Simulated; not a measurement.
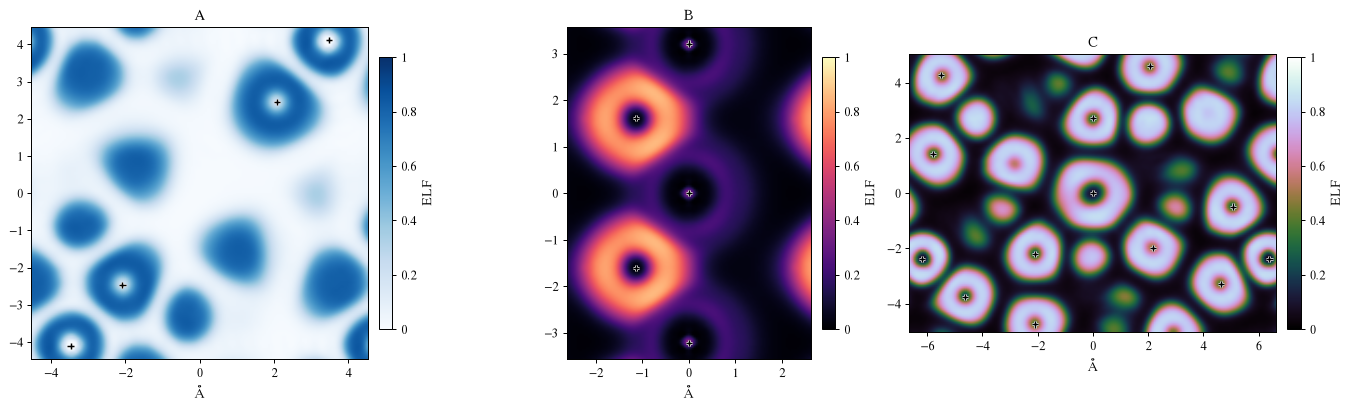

The ELF of 3 systems, each on a plane through atoms (crosses mark nuclei in the plane).

These are results of DFT PBE, scalar-relativistic, plane waves, PAW, not measurements.

System 1: Zr$_{8}$SeO$_{15}$ (cell charge +1, with a compensating background) (cell with a defect), the (111) plane of the calculation cell. Spin-polarised.

System 2: GaN, the (101) plane of the conventional cell. Space group F-43m; a structure from a database of computed crystals, not necessarily the ambient phase.

```yaml
crystal:
  lattice:
    - [4.54848, 0.00000, 0.00000]
    - [0.00000, 0.00000, -4.54848]
    - [0.00000, 4.54848, 0.00000]
  atoms:
    - { symbol: Ga, position: [0.50000, 0.50000, 0.00000] }
    - { symbol: Ga, position: [0.00000, 0.50000, 0.50000] }
    - { symbol: Ga, position: [0.00000, 0.00000, 0.00000] }
    - { symbol: Ga, position: [0.50000, 0.00000, 0.50000] }
    - { symbol: N, position: [0.75000, 0.75000, 0.25000] }
    - { symbol: N, position: [0.25000, 0.75000, 0.75000] }
    - { symbol: N, position: [0.25000, 0.25000, 0.25000] }
    - { symbol: N, position: [0.75000, 0.25000, 0.75000] }
```

System 3: ZrO$_{2}$, the (100) plane of the calculation cell. Space group I4₁/amd; a structure from a database of computed crystals, not necessarily the ambient phase.

```
Zr O
1.0
     2.01560   -6.04680    5.38020
    -6.04680   -2.01560   -5.38020
     6.04680    2.01560   -5.38020
Zr O
10 20
Direct
  0.20000 0.80000 0.40000
  0.60000 0.40000 0.20000
  0.40000 0.60000 0.80000
  0.80000 0.20000 0.60000
  0.00000 0.00000 0.00000
  0.90000 0.35000 0.05000
  0.30000 0.95000 0.85000
  0.10000 0.15000 0.45000
  0.50000 0.75000 0.25000
  0.70000 0.55000 0.65000
  0.00000 0.20118 0.20118
  0.40000 0.80118 0.00118
  0.20000 0.00118 0.60118
  0.60000 0.60118 0.40118
  0.80000 0.40118 0.80118
  0.20000 0.59882 0.19882
  0.60000 0.19882 0.99882
  0.40000 0.39882 0.59882
  0.80000 0.99882 0.39882
  0.00000 0.79882 0.79882
  0.90000 0.14882 0.84882
  0.30000 0.74882 0.64882
  0.10000 0.94882 0.24882
  0.50000 0.54882 0.04882
  0.70000 0.34882 0.44882
  0.90000 0.55118 0.25118
  0.30000 0.15118 0.05118
  0.10000 0.35118 0.65118
  0.50000 0.95118 0.45118
  0.70000 0.75118 0.85118
```

Match each panel to its system.

Panel A is system 3, ZrO$_{2}$: the plane holds Zr and O. Zr–O (2.16 Å): the ELF peaks at about 0.80 in the valence shell of O, 0.6 Å from its nucleus, and drops to about 0.20 between the two atoms; no shared electron pair shows on this line. Panel B is system 2, GaN: the plane holds Ga and N. Ga–N (1.97 Å): the ELF peaks at about 0.85 in the valence shell of N, 0.7 Å from its nucleus, and is about 0.45 at the midpoint. Panel C is system 1, Zr$_{8}$SeO$_{15}$: the plane holds Zr, Se and O. Zr–O (2.00 Å): the ELF peaks at about 0.80 in the valence shell of O, 0.6 Å from its nucleus, and drops to about 0.25 between the two atoms: no localised pair shows between them.

Wall-clock times: PBE single point (30 atoms), 11 s on 4 threads of Arm Neoverse N1; PBE cell relaxation (2 atoms), 12 s on one thread of Arm Neoverse V2; PBE relaxation (24 atoms), 2.2 min on 4 threads of Arm Neoverse V1. Launch command of the longest: `dft run input.yaml --threads 4 --pin off --max-ram 10240MiB --backend cpu --events-out ev --progress --plain --runs-dir out`. Each time covers all that its run computed. The hosts were shared, and the program was a development build.
